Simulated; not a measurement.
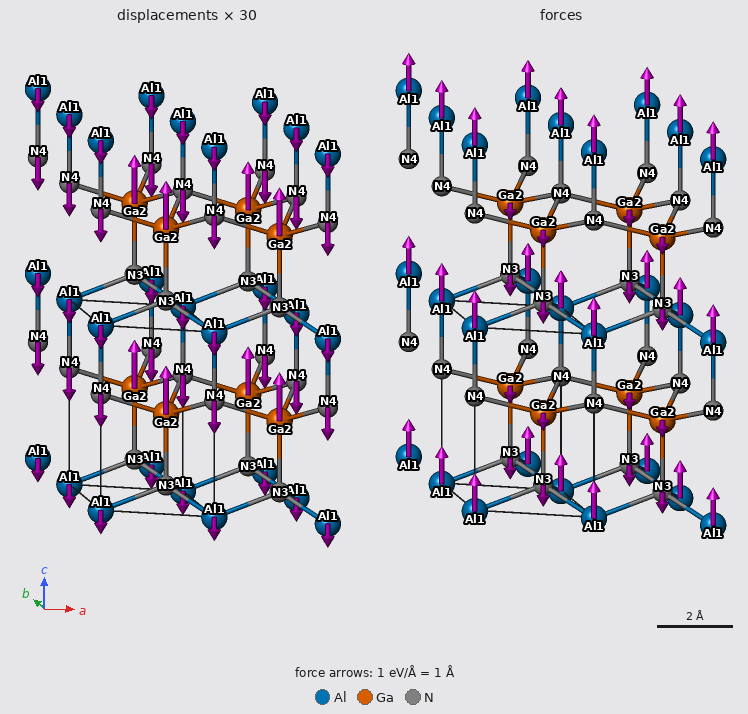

Left: a symmetric starting cell of AlGaN2, with purple arrows for the displacements applied to it (without the part that the change of the cell carries along). Right: the displaced structure with the computed forces. Besides, the cell is strained by −1.0 % along c and +5.0 % across it (volume +9.1 %). The picture is a ball-and-stick view of the cell of the calculation, repeated 2 × 2 × 2 with one cell outlined, seen slightly off an axis.

The calculation used an electronic-structure code, DFT PBE, scalar-relativistic, plane waves, PAW. Set-up: plane-wave cutoff 420 eV; k-point mesh 12 × 12 × 6; occupations gaussian; smearing width 0.02 eV; no spin polarisation.

> How do the forces relate to the distortion?

Atoms are displaced by up to 0.04 Å (root mean square over those that move 0.03 Å) relative to the cell: Al1 0.02 Å along −c, Ga2 0.04 Å along +c, N4 0.03 Å along −c. No relaxation follows. The starting cell wasn't computed here and needn't be at equilibrium, so pressure and forces aren't due to the change alone. Among the bonded contacts that change: Al–N 1.904 → 1.998 Å, Ga–N 1.935 → 1.994 Å, Ga–N 1.964 → 1.981 Å, Al–N 1.891 → 1.881 Å. The space group stays P3m1 (No. 156). The pressure is −9.5 GPa (not all of it need come from the change, since the unchanged cell can be under pressure at this level too). The principal stresses (compression positive) are 1.5 GPa along c and −14.9 GPa across it. The largest force is 1.1 eV/Å, on Al1, along +c. The forces point partly back along the displacements (cosine −0.67).

The PBE single point behind this (4 atoms in its input) took 7.3 s (wall time) on one thread (processor not recorded). Command: `dft run input.yaml --threads 1 --pin off --max-ram 1331MiB --backend cpu --events-out ev --progress --plain --runs-dir out`. The program was a development build.
